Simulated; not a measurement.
# AlGa3N4: what the fields show

Input

```
crystal:
  lattice:
    - [4.3313841117, 0.0, 0.0]
    - [0.0, 4.3313841117, 0.0]
    - [0.0, 0.0, 4.5457206451]
  atoms:
    - { symbol: Al, position: [0.0, 0.0, 0.0] }
    - { symbol: Ga, position: [0.5, 0.5, 0.0] }
    - { symbol: Ga, position: [0.5, 0.0, 0.5] }
    - { symbol: Ga, position: [0.0, 0.5, 0.5] }
    - { symbol: "N", position: [0.7554792181, 0.7554792181, 0.2448487803] }
    - { symbol: "N", position: [0.7554792181, 0.2445207819, 0.7551512197] }
    - { symbol: "N", position: [0.2445207819, 0.7554792181, 0.7551512197] }
    - { symbol: "N", position: [0.2445207819, 0.2445207819, 0.2448487803] }
basis:
  ecutwfc: 500
kpoints:
  mp_grid: { grid: [6, 6, 6] }
hamiltonian:
  xc: r2scan
scf:
  occupations: { method: gaussian, width: 0.02 }
output:
  forces: true
  stress: true
  eigenvalues: true
  write_density: true
  write_potential: true
  elf: true
  volumetric_format: npy
relax:
  adjacent_minimum: "off"
  f_tol: 0.008
  max_steps: 40
  cell: { stress_tol: 0.015, fix: [a, b, gamma] }
```

Run with:

```sh
dft run input.yaml --threads 2 --pin off --max-ram 5120MiB --backend cpu --events-out ev --progress --plain --runs-dir out
```

Below, planes, directions and counts refer to the conventional cell (a = 4.33 Å, b = 4.33 Å, c = 4.60 Å, α = 90.00°, β = 90.00°, γ = 90.00°).

The fields are those of the relaxed geometry.

Space group P-42m; a structure from a database of computed crystals, not necessarily the ambient phase; changed on purpose from its base cell (biaxial strain in the a-b plane, c and atoms relaxed: -3.0 %); computed pressure about 6 GPa in this cell.

Level of theory: DFT r2SCAN, scalar-relativistic, plane waves, PAW.

Core electrons are frozen (PAW), and the valence fields are smoothed inside the atomic spheres.

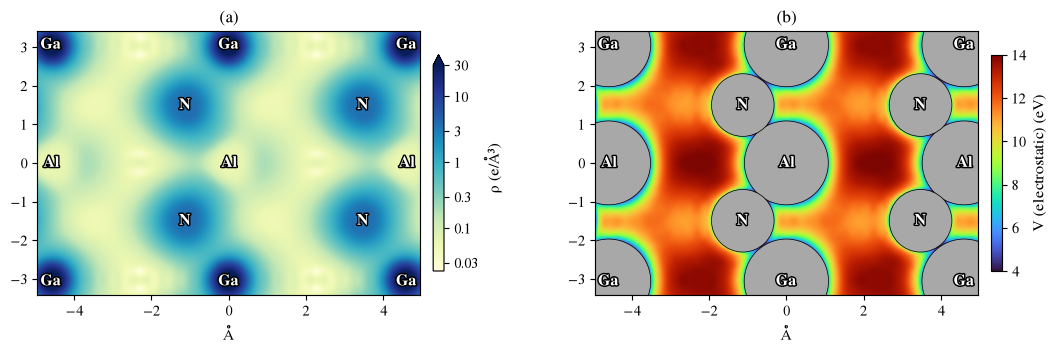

Figure 1. (a) valence charge density (pseudo); (b) electrostatic potential (local pseudopotential plus Hartree) felt by an electron on the (110) plane of the conventional cell. Grey discs cover the atomic cores in the potential map.

Question: What does the map show?

Answer:
- The plane passes through Al, Ga and N nuclei.
- Al–N (1.87 Å): ρ is about 0.72 e/Å³ halfway.
- Ga–N (1.93 Å): the density is about 0.77 e/Å³ at the midpoint.
- Between the atoms the lowest density in this plane is 0.02 e/Å³.
- Outside the cores the potential energy rises away from the atoms and is highest about 1.8 Å from the nearest atoms; its zero is arbitrary.

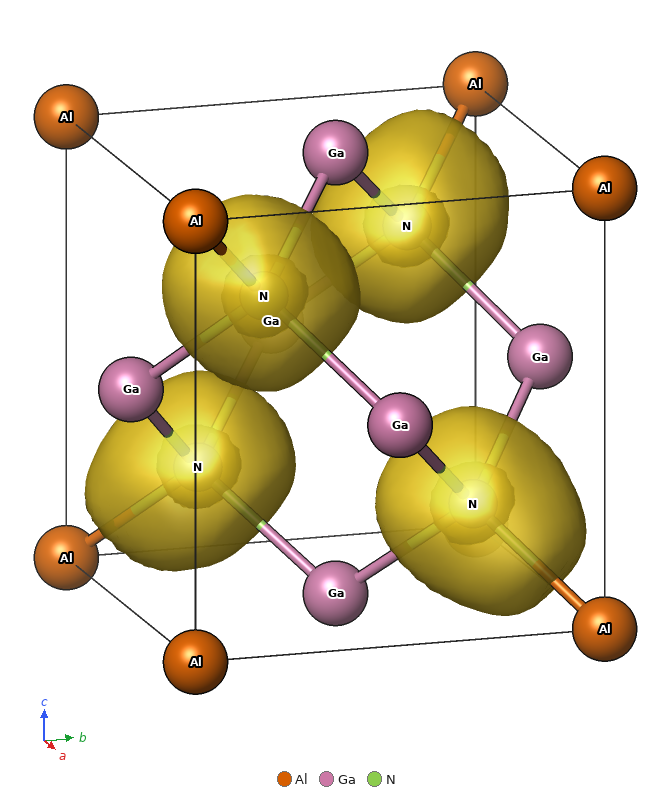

Figure 2. Isosurface of the electron localisation function at 0.65 (yellow), seen slightly off an axis. Only the valence region is drawn (cores and ρ < 0.01 e/Å³ removed). Sticks mark near contacts.

Question: Identify the bonds, lone pairs and shells in this picture.

Answer: The surface consists of four regions on N in which the atom's valence shell and bonds are merged, counted in one cell of 8 atoms. Regions shared between cells count once. Profiles from the grid: Al–N (1.87 Å): the ELF peaks at about 0.90 between the atoms (a shared but strongly polarised pair). Ga–N (1.93 Å): the ELF peaks at about 0.85 in the valence shell of N, 0.7 Å from its nucleus, and is about 0.50 at the midpoint.

Question: Does the calculation give a band gap?

Answer: It is gapped, with a Kohn–Sham gap of 2.9 eV on the k-point mesh, an upper bound to the gap of this method.

The r2SCAN cell relaxation behind this (8 atoms in its input) took 2.1 min of wall time on 2 threads of Intel Xeon at 2.5 GHz (Skylake/Cascade Lake), with a peak memory of 0.58 GiB. The host was shared, so the time is rough. The program was a development build.
